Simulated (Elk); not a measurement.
# AgI: 7 runs along one coordinate

System: AgI (2 atoms in the cell).
Method: Kohn-Sham DFT of a periodic cell, LDA, APW+lo converged, no spin polarisation (Elk 11.2.3 (patched build)).

The 7 runs differ only in the geometry, by an even scaling of the cell at fixed fractional positions. The structure derives from an entry of the Crystallography Open Database.

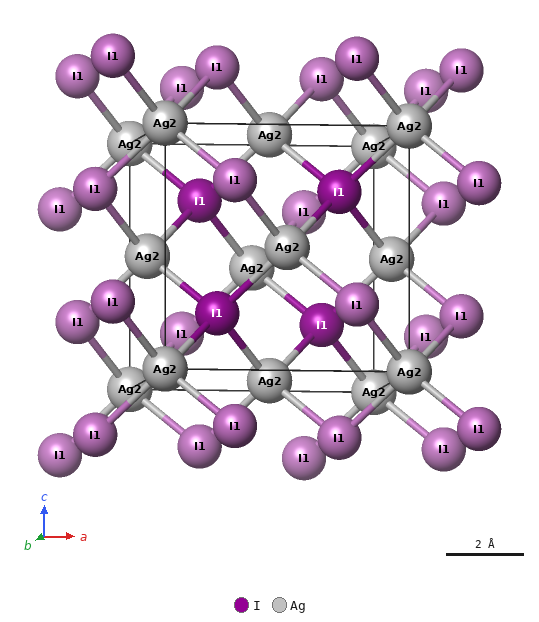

Figure 1. The structure of run 4 (ball-and-stick view of the cell 4 times as large as that of the calculation, set on its symmetry axes, seen at an oblique angle; neighbours outside the cell are drawn fainter; atoms are numbered from 1 in the order of the input). An atom can appear more than once, as a periodic image.

### Input of run 4
```
tasks
  0

xctype
  3

rgkmax
  10.0

gmaxvr
  20.0

lmaxapw
  10

lmaxo
  8

nrmtscf
  1.5

nxlo
  2

lorbcnd
  .true.

nempty
  8

epspot
  1e-06

epsengy
  1e-05

maxscl
  120

stype
  3

swidth
  0.001837466

tforce
  .true.

sppath
  './'

avec
  0.00000000000 6.11609860235 6.11609860235
  6.11609860235 0.00000000000 6.11609860235
  6.11609860235 6.11609860235 0.00000000000

atoms
  2
  'I.in'
  1
  0.7500000000 0.7500000000 0.7500000000   0.000 0.000 0.000
  'Ag.in'
  1
  0.0000000000 0.0000000000 0.0000000000   0.000 0.000 0.000

ngridk
  7 7 7
```

Command:
```bash
OMP_NUM_THREADS=2 elk
```

Run 2 has the same physical settings and fractional positions; its lattice vectors (Å) are:
```
   0.000000    3.192758    3.192758
   3.192758    0.000000    3.192758
   3.192758    3.192758    0.000000
```

### Results, with one run withheld

| run | volume per atom (Å³) | free energy per atom, from the lowest run given (meV) | gap on the mesh (eV) |
| --- | --- | --- | --- |
| 1 | 31.868 | 0.00 | 1.05 |
| 2 | 32.546 | ? | ? |
| 3 | 33.224 | 5.53 | 1.05 |
| 4 | 33.902 | 12.92 | 1.05 |
| 5 | 34.580 | 22.78 | 1.05 |
| 6 | 35.258 | 34.93 | 1.05 |
| 7 | 35.936 | 49.03 | 1.05 |

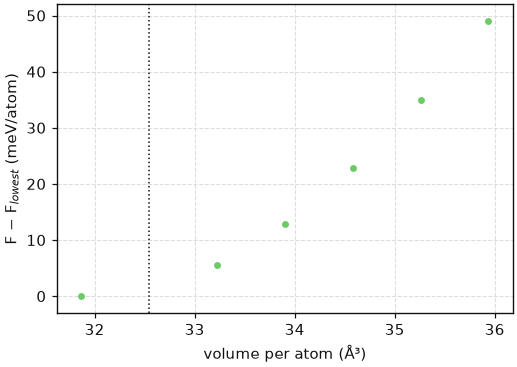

Figure 2. Free energy per atom of the runs given; the dotted line marks run 2.

Estimate the energy of run 2 from the others.

A cubic polynomial in V^(−2/3) (the Birch–Murnaghan form), fitted to the 6 runs given, misses them by at most 0.03 meV per atom. With x = V^(−2/3) − 0.09513 Å⁻², it reads F = 15.285 − 7407.6 x + 8.7088e+05 x² + 5.5186e+06 x³ (meV per atom). At run 2 it gives 1.11 meV per atom, and the run itself gives 1.09. The fit has its minimum at 31.995 Å³ per atom, where V d²F/dV² gives 41.1 GPa: the bulk modulus at this level, since symmetry fixes the shape and the positions.

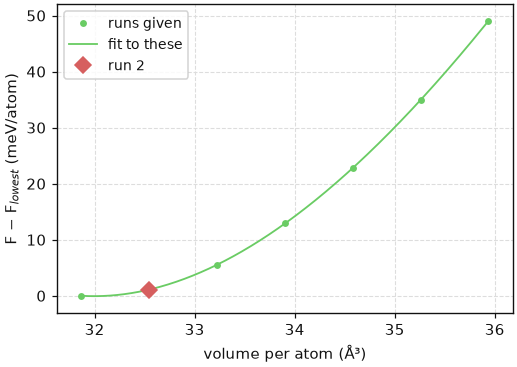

Figure 3. The fit and the withheld run.

### End of the output (run 2)
```
[...]

Charges :
 core                        :    64.00000000
 valence                     :    36.00000000
 interstitial                :    3.712313950
 muffin-tins (core leakage)
  species : 1 (I)
   atom 1                    :    50.59135956     (  0.4146117759E-03)
  species : 2 (Ag)
   atom 1                    :    45.69632649     ( -0.1137150633E-05)
 total in muffin-tins        :    96.28768605
 total calculated charge     :    99.99965297
 total charge                :    100.0000000
 error                       :   0.3470335661E-03

┌──────────────────────────────┐
│ Self-consistent loop stopped │
└──────────────────────────────┘

Warning : core states of species 1 leak from the muffin-tin :   0.4146117759E-03

Wrote STATE.OUT

Forces :
 species :    1 (I)
  atom :    1
   Hellmann-Feynman          :     0.00000000    0.00000000   -0.00000000
   IBS                       :    -0.00000000   -0.00000000    0.00000000
   total force               :    -0.00000000    0.00000000   -0.00000000
   total magnitude           :     0.00000000
 species :    2 (Ag)
  atom :    1
   Hellmann-Feynman          :    -0.00000000    0.00000000    0.00000000
   IBS                       :     0.00000000   -0.00000000   -0.00000000
   total force               :     0.00000000   -0.00000000    0.00000000
   total magnitude           :     0.00000000
```

The program warns: core states of species 1 leak from the muffin-tin.

Time and hardware: 7 timed runs behind this (LDA equation of state; inputs of 2 atoms) took 1.9 to 2.3 min of wall time each (median 2.1 min), on 2 threads of Arm Neoverse V2. The hosts were shared, so the times are rough.
